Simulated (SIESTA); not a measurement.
# Energy of ZrO₂ along an even scaling of the cell

System: ZrO₂ (3 atoms in the cell).
Method: Kohn-Sham DFT of a periodic cell, PBE, PseudoDojo 0.4 standard, converted to PSML, no spin polarisation (SIESTA 5.4.2).

The 7 runs differ only in the geometry, by an even scaling of the cell at fixed fractional positions. The structure derives from a Materials Project entry.

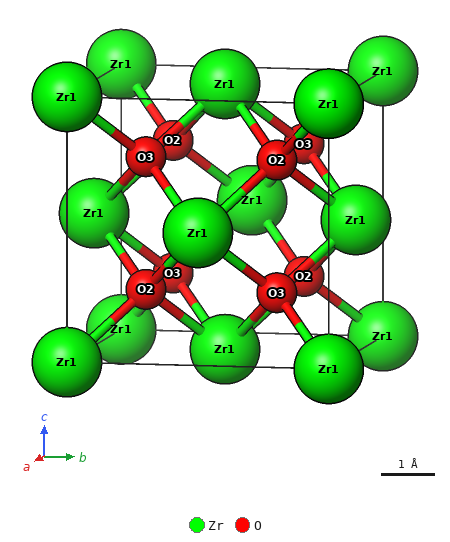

Figure 1. The structure of run 4 (ball-and-stick view of the cell 4 times as large as that of the calculation, set on its symmetry axes, seen slightly off an axis; atoms are numbered from 1 in the order of the input).

## Input of run 4
```
SystemName                      ZrO2
SystemLabel                     ZrO2
NumberOfSpecies                 2
NumberOfAtoms                   3
%block ChemicalSpeciesLabel
  1  40 Zr
  2   8 O
%endblock ChemicalSpeciesLabel

LatticeConstant                 1.0 Ang
%block LatticeVectors
     0.0000000000     2.5450727058     2.5450727058
     2.5450727058     0.0000000000     2.5450727058
     2.5450727058     2.5450727058     0.0000000000
%endblock LatticeVectors
AtomicCoordinatesFormat         Fractional
%block AtomicCoordinatesAndAtomicSpecies
     0.0000000000     0.0000000000     0.0000000000  1  Zr
     0.7500000000     0.7500000000     0.7500000000  2  O
     0.2500000000     0.2500000000     0.2500000000  2  O
%endblock AtomicCoordinatesAndAtomicSpecies

%block kgrid.MonkhorstPack
    9   0   0  0.0
    0   9   0  0.0
    0   0   9  0.0
%endblock kgrid.MonkhorstPack
XC.Functional                   GGA
XC.Authors                      PBE
PAO.BasisSize                   DZP
PAO.EnergyShift                 0.003 Ry
Mesh.Cutoff                     800 Ry
OccupationFunction              FD
ElectronicTemperature           0.05 eV
MaxSCFIterations                120
SCF.MustConverge                false
SCF.Mixer.Method                Pulay
SCF.Mixer.Weight                0.25
SCF.Mixer.History               8
SCF.DM.Tolerance                5.0e-05
SCF.H.Tolerance                 1.0e-03 eV
WriteForces                     true
Charge.Mulliken                 end
Charge.Hirshfeld                end
Charge.Voronoi                  end
SaveRho                         true
SaveElectrostaticPotential      true
%block PAO.Basis
  Zr 5
  n=4 0 2
    3.497 0.000
  n=5 0 2
    9.041 0.000
  n=4 1 2
    4.057 0.000
  n=5 1 1
    9.041
  n=4 2 2
    7.356 0.000
%endblock PAO.Basis
```

Command:
```bash
siesta < ZrO2.fdf > ZrO2.out 2>&1
```

Run 5 has the same physical settings and fractional positions; its lattice vectors (Å) are:
```
   0.000000    2.561928    2.561928
   2.561928    0.000000    2.561928
   2.561928    2.561928    0.000000
```

## Results, with one run withheld

| run | volume per atom (Å³) | free energy per atom, from the lowest run given (meV) | pressure (GPa) | gap on the mesh (eV) |
| --- | --- | --- | --- | --- |
| 1 | 10.331 | 89.80 | 28.80 | 3.33 |
| 2 | 10.551 | 55.35 | 21.59 | 3.28 |
| 3 | 10.770 | 29.98 | 15.43 | 3.24 |
| 4 | 10.990 | 12.69 | 9.82 | 3.19 |
| 5 | 11.210 | ? | ? | ? |
| 6 | 11.430 | 0.00 | −0.11 | 3.09 |
| 7 | 11.650 | 3.19 | −4.42 | 3.04 |

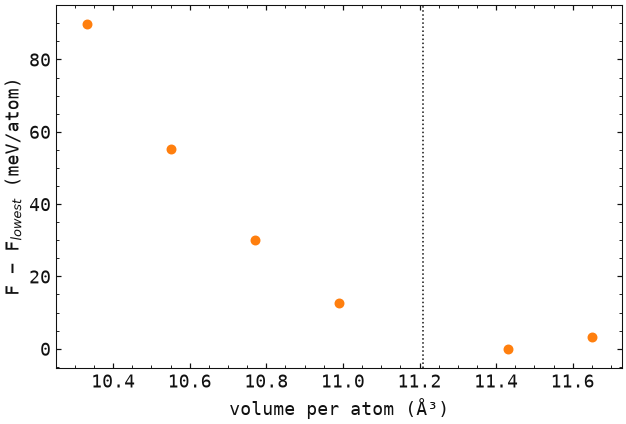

Figure 2. Free energy per atom of the runs given; the dotted line marks run 5.

Fit the runs given and predict run 5.

A cubic polynomial in V^(−2/3) (the Birch–Murnaghan form), fitted to the 6 runs given, misses them by at most 0.03 meV per atom. With x = V^(−2/3) − 0.20295 Å⁻², it reads F = 16.135 + 5588 x + 4.817e+05 x² − 1.9419e+05 x³ (meV per atom). At run 5 it gives 2.94 meV per atom, and the run itself gives 2.96. The slope of the fit gives a pressure −dF/dV of 4.56 GPa there, and the run prints 4.48 GPa. The two needn't agree exactly: the fit is approximate, and the printed stress carries an error of its own. The fit has its minimum at 11.422 Å³ per atom, where V d²F/dV² gives 235 GPa: the bulk modulus at this level, since symmetry fixes the shape and the positions. The gap on the mesh goes, without turning, from 3.33 eV in run 1 to 3.04 eV in run 7; run 5 has 3.14 eV. These are gaps of this functional on this mesh, which can miss the band edges; they aren't the measured gap.

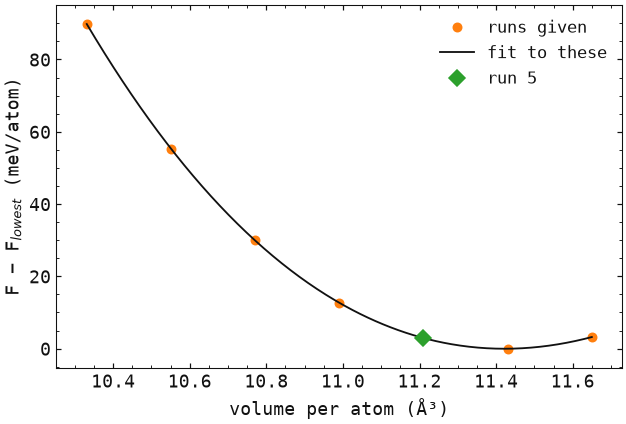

Figure 3. The fit and the withheld run.

## Some lines of the output (run 5)
```
[...]
outcell: Cell volume (Ang**3)        :     33.6303
stepf: Fermi-Dirac step function
siesta: Etot    =     -2274.859184
siesta: FreeEng =     -2274.859184
        iscf     Eharris(eV)        E_KS(eV)     FreeEng(eV)     dDmax    Ef(eV) dHmax(eV)
siesta: E_KS(eV) =            -2282.2984
siesta: E_KS - E_eggbox =     -2282.2984
siesta: Etot    =     -2282.298430
siesta: FreeEng =     -2282.298430
siesta:         Fermi =      -5.703087
siesta: Cell volume =         33.630300 Ang**3
    Orbital volume contribution        =           2.409057 eV
```

Notes: Points of doubt noted for this run: mulliken charges of long orbitals. With a small basis of atomic orbitals these values can differ much from converged plane-wave results.

Timing: 7 timed runs behind this (PBE single point; inputs of 3 atoms) took 59 to 66 s of wall time each (median 62 s), on one thread of Arm Neoverse V1. Launch command of the longest: `siesta ZrO2.fdf > ZrO2.out 2>&1`. The hosts were shared with other jobs, which can slow a run.
